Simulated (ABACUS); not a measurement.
**Geometry relaxation, with input and output: AgRh (part 5 of 5)**

AgRh (2 atoms in the cell); Kohn-Sham DFT of a periodic cell, PBE, PseudoDojo NC SR 0.4.1 PBE standard, no spin polarisation (ABACUS 3.10.1); cutoff 1210.91 eV, 8×8×4 k-mesh, fermi-dirac of 0.05 eV. The structure derives from a Materials Project entry. It belongs to a series of runs on one base structure; here: pressure_kbar = 50.

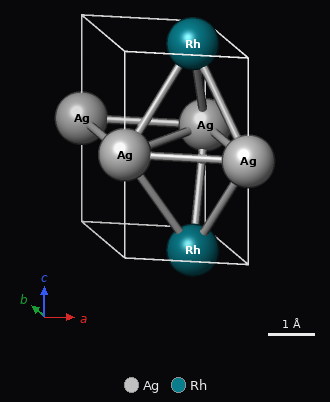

*The structure as given in the input (ball-and-stick view of the cell of the calculation, seen slightly off an axis). An atom can appear more than once, as a periodic image.*

### Input
```python
"""ABACUS run from a structure file: ASE reads it, the script writes STRU, KPT and INPUT."""
import re
import subprocess
import spglib
from ase import Atoms
from ase.io import read
from ase.units import Bohr

atoms = read("AgRh.cif")
cell, frac, numbers = spglib.standardize_cell((atoms.cell[:], atoms.get_scaled_positions(), atoms.numbers), to_primitive=True, symprec=1e-4)
atoms = Atoms(numbers=numbers, cell=cell, scaled_positions=frac, pbc=True)  # the primitive cell
atoms = atoms[(-atoms.numbers).argsort(kind="stable")]  # ABACUS lists atoms element by element
pseudo = {'Ag': 'Ag.upf', 'Rh': 'Rh.upf'}
orbital = {}
magmoms = None
kmesh = [8, 8, 4]
params = {
    'suffix': 'AgRh',
    'calculation': 'cell-relax',
    'basis_type': 'pw',
    'pseudo_dir': './',
    'symmetry': 1,
    'dft_functional': 'pbe',
    'ecutwfc': 89,
    'pseudo_rcut': 7,
    'nspin': 1,
    'nbands': 22,
    'ks_solver': 'dav',
    'smearing_method': 'fd',
    'smearing_sigma': 0.00367493,
    'scf_thr': 1e-08,
    'scf_nmax': 100,
    'mixing_type': 'broyden',
    'mixing_beta': 0.7,
    'cal_force': 1,
    'cal_stress': 1,
    'relax_nmax': 60,
    'force_thr_ev': 0.005,
    'relax_method': 'cg',
    'out_stru': 1,
    'stress_thr': 0.5,
    'press1': 50,
    'press2': 50,
    'press3': 50,
    'kpar': 4,
}

symbols = atoms.get_chemical_symbols()
elements = list(dict.fromkeys(symbols))
lines = ["ATOMIC_SPECIES"] + [f"{e} {atoms.get_masses()[symbols.index(e)]:.4f} {pseudo[e]}" for e in elements]
if orbital:
    lines += ["", "NUMERICAL_ORBITAL"] + [orbital[e] for e in elements]
lines += ["", "LATTICE_CONSTANT", f"{1 / Bohr:.10f}", "", "LATTICE_VECTORS"]
lines += [" ".join(f"{x:.10f}" for x in v) for v in atoms.cell]
lines += ["", "ATOMIC_POSITIONS", "Direct"]
for e in elements:
    lines += ["", e, "0.0", str(symbols.count(e))]
    for i, p in enumerate(atoms.get_scaled_positions(wrap=False)):
        if symbols[i] == e:
            mag = "" if magmoms is None else " mag " + " ".join(str(x) for x in (magmoms[i] if isinstance(magmoms[i], list) else [magmoms[i]]))
            lines.append(" ".join(f"{x:.10f}" for x in p) + " 1 1 1" + mag)
open("STRU", "w").write("\n".join(lines) + "\n")
open("KPT", "w").write("K_POINTS\n0\nGamma\n%d %d %d 0 0 0\n" % tuple(kmesh))
open("INPUT", "w").write("INPUT_PARAMETERS\n" + "".join(f"{k:<20s}{v}\n" for k, v in params.items()))

done = subprocess.run(['mpirun', '-np', '4', 'abacus'])
if done.returncode:
    raise SystemExit(done.returncode)
log = open("OUT.AgRh/running_cell-relax.log").read()
print("final energy (eV):", re.findall(r"FINAL_ETOT_IS (\S+)", log))
```

### File AgRh.cif
```
data_AgRh
_cell_length_a 2.77758820
_cell_length_b 2.77758820
_cell_length_c 4.80860200
_cell_angle_alpha 90.00000000
_cell_angle_beta 90.00000000
_cell_angle_gamma 120.00000000
_space_group_name_H-M_alt 'P-6m2'
_space_group_name_Hall 'P -6 2'
_space_group_IT_number 187
loop_
_space_group_symop_operation_xyz
'x,y,z'
'-x+y,-x,-z'
'-y,x-y,z'
'x,y,-z'
'-x+y,-x,z'
'-y,x-y,-z'
'-y,-x,-z'
'x,x-y,z'
'-x+y,y,-z'
'-y,-x,z'
'x,x-y,-z'
'-x+y,y,z'
loop_
_atom_site_label
_atom_site_type_symbol
_atom_site_symmetry_multiplicity
_atom_site_Wyckoff_symbol
_atom_site_fract_x
_atom_site_fract_y
_atom_site_fract_z
_atom_site_occupancy
Ag1 Ag 1 b 0.0000000000 0.0000000000 0.5000000000 1
Rh1 Rh 1 e 0.6666666667 0.3333333333 0.0000000000 1
```

### File INPUT
```
INPUT_PARAMETERS
suffix              AgRh
calculation         cell-relax
basis_type          pw
pseudo_dir          ./
symmetry            1
dft_functional      pbe
ecutwfc             89
pseudo_rcut         7
nspin               1
nbands              22
ks_solver           dav
smearing_method     fd
smearing_sigma      0.00367493
scf_thr             1e-08
scf_nmax            100
mixing_type         broyden
mixing_beta         0.7
cal_force           1
cal_stress          1
relax_nmax          60
force_thr_ev        0.005
relax_method        cg
out_stru            1
stress_thr          0.5
press1              50
press2              50
press3              50
kpar                4
```

### File STRU
```
ATOMIC_SPECIES
Ag 107.8682 Ag.upf
Rh 102.9055 Rh.upf

LATTICE_CONSTANT
1.8897261258

LATTICE_VECTORS
2.7775882000 0.0000000000 0.0000000000
-1.3887941000 2.4054619425 0.0000000000
0.0000000000 0.0000000000 4.8086020000

ATOMIC_POSITIONS
Direct

Ag
0.0
1
0.0000000000 0.0000000000 0.5000000000 1 1 1

Rh
0.0
1
0.6666666667 0.3333333333 0.0000000000 1 1 1
```

### File KPT
```
K_POINTS
0
Gamma
8 8 4 0 0 0
```

Run as:
```bash
OMP_NUM_THREADS=1 python run_abacus.py > log
```

### Results in brief

| quantity | value |
| --- | --- |
| outcome | converged |
| space group (tolerance 0.01 Å) | P-6m2 (187) |
| electrons treated | 36 |
| free energy | −7409.3399 eV |
| Fermi energy | 19.318 eV |
| gap on the k-point mesh | none (metallic) |
| pressure | 5.01 GPa |
| final volume | 30.73 Å³ |
| largest force (length of the vector) at the end | under 0.001 eV/Å |
| final cell | a = 2.750 Å, b = 2.750 Å, c = 4.691 Å, α = 90.00°, β = 90.00°, γ = 120.00° |
| hardware | 4 threads of Intel Xeon (Granite Rapids), 128 GiB of memory available, shared host |
| wall time | 29 s (CPU time 1.8 min) |
| peak memory | 0.4 GiB |

The cell is under a pressure of 5.0 GPa at this level, so it is not at its volume of zero pressure.
